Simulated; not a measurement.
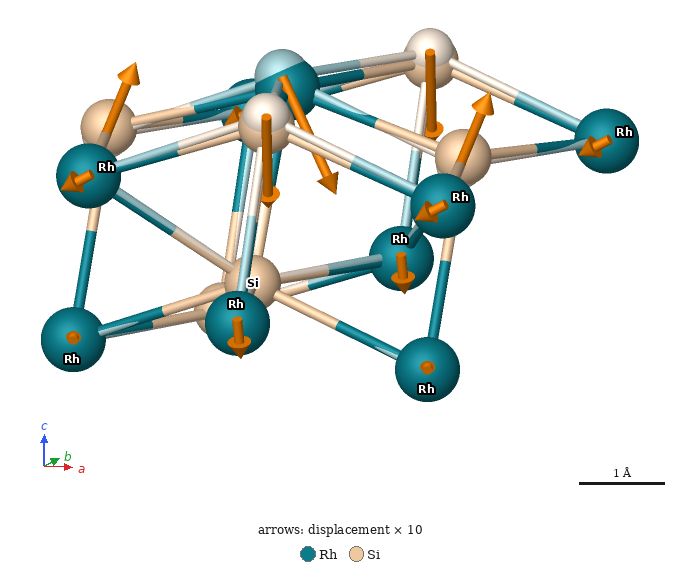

This is a relaxation of a slab of composition SiRh (cut from the P2_13 phase). The starting structure is drawn faded, the final one solid; orange arrows show the displacements, 10 times their true length.

Style: ball-and-stick. Shown: the atoms within 4.2 Å of the atom that moves most (axes of the 2 × 2 repeat of the cell, outlined in the plane, without the vacuum (origin shifted)), slightly off an axis.

Case: (1 0 0) slab, atoms relaxed. The slab is the (1 0 0) face of SiRh.

All numbers below come from DFT LDA, scalar-relativistic, plane waves, PAW.

The input:
```yaml
crystal:
  lattice:
    - [4.6444885226, 0.0, 0.0]
    - [0.0, 4.6444885226, 0.0]
    - [0.0, 0.0, 27.5120105022]
  atoms:
    - { symbol: Rh, position: [0.6530260069, 0.1530260069, 0.2726082123] }
    - { symbol: Si, position: [0.8419406127, 0.6580593873, 0.2734579313] }
    - { symbol: Si, position: [0.1580593873, 0.1580593873, 0.3045001643] }
    - { symbol: Rh, position: [0.3469739931, 0.6530260069, 0.3053498833] }
    - { symbol: Rh, position: [0.8469739931, 0.8469739931, 0.3570165932] }
    - { symbol: Si, position: [0.6580593873, 0.3419406127, 0.3578663122] }
    - { symbol: Si, position: [0.3419406127, 0.8419406127, 0.3889085452] }
    - { symbol: Rh, position: [0.1530260069, 0.3469739931, 0.3897582642] }
    - { symbol: Rh, position: [0.6530260069, 0.1530260069, 0.4414249741] }
    - { symbol: Si, position: [0.8419406127, 0.6580593873, 0.4422746931] }
    - { symbol: Si, position: [0.1580593873, 0.1580593873, 0.4733169261] }
    - { symbol: Rh, position: [0.3469739931, 0.6530260069, 0.474166645] }
    - { symbol: Rh, position: [0.8469739931, 0.8469739931, 0.525833355] }
    - { symbol: Si, position: [0.6580593873, 0.3419406127, 0.5266830739] }
    - { symbol: Si, position: [0.3419406127, 0.8419406127, 0.5577253069] }
    - { symbol: Rh, position: [0.1530260069, 0.3469739931, 0.5585750259] }
    - { symbol: Rh, position: [0.6530260069, 0.1530260069, 0.6102417358] }
    - { symbol: Si, position: [0.8419406127, 0.6580593873, 0.6110914548] }
    - { symbol: Si, position: [0.1580593873, 0.1580593873, 0.6421336878] }
    - { symbol: Rh, position: [0.3469739931, 0.6530260069, 0.6429834068] }
    - { symbol: Rh, position: [0.8469739931, 0.8469739931, 0.6946501167] }
    - { symbol: Si, position: [0.6580593873, 0.3419406127, 0.6954998357] }
    - { symbol: Si, position: [0.3419406127, 0.8419406127, 0.7265420687] }
    - { symbol: Rh, position: [0.1530260069, 0.3469739931, 0.7273917877] }
basis:
  ecutwfc: 420
kpoints:
  mp_grid: { grid: [8, 8, 1] }
hamiltonian:
  xc: lda
scf:
  occupations: { method: gaussian, width: 0.1 }
output:
  forces: true
  eigenvalues: true
  write_density: true
  write_potential: true
  elf: true
  volumetric_format: npy
relax:
  adjacent_minimum: "off"
  f_tol: 0.02
  max_steps: 60
efield:
  axis: 3
  dipole_correction: true
  ramp_width: 0.04
```

Launched with:
```bash
dft run input.yaml --threads 4 --pin off --max-ram 8192MiB --backend cpu --events-out ev --progress --plain --runs-dir out
```

What did the optimiser do to the structure, and how much energy did it gain?

Answer. The largest moves relative to the layer's centre, 0.15 Å, are those of Rh1, Si2, Si23 and Rh24. Rh24 goes at 27° to the normal (−c side). By element the largest moves are Rh 0.15 Å, Si 0.15 Å. The cell stays as it was. Among the contacts that change: Rh20–Si22 2.503 → 2.630 Å, Si19–Rh24 2.504 → 2.381 Å, Si23–Rh24 2.504 → 2.392 Å, Si22–Rh24 2.504 → 2.405 Å. Among the angles between lasting bonds that change: Si22–Rh24–Si22 138.6° → 148.8°, Si19–Rh24–Si22 70.1° → 76.5°, Si23–Rh24–Si23 138.6° → 143.2°. The energy falls by 0.434 eV per cell of the calculation in 4 geometry steps. Largest force component: 1.1 eV/Å at the start, 0.016 eV/Å at the end. The run took 13 min on 4 threads of Arm Neoverse V1, on a shared host, peak memory 3.3 GiB.
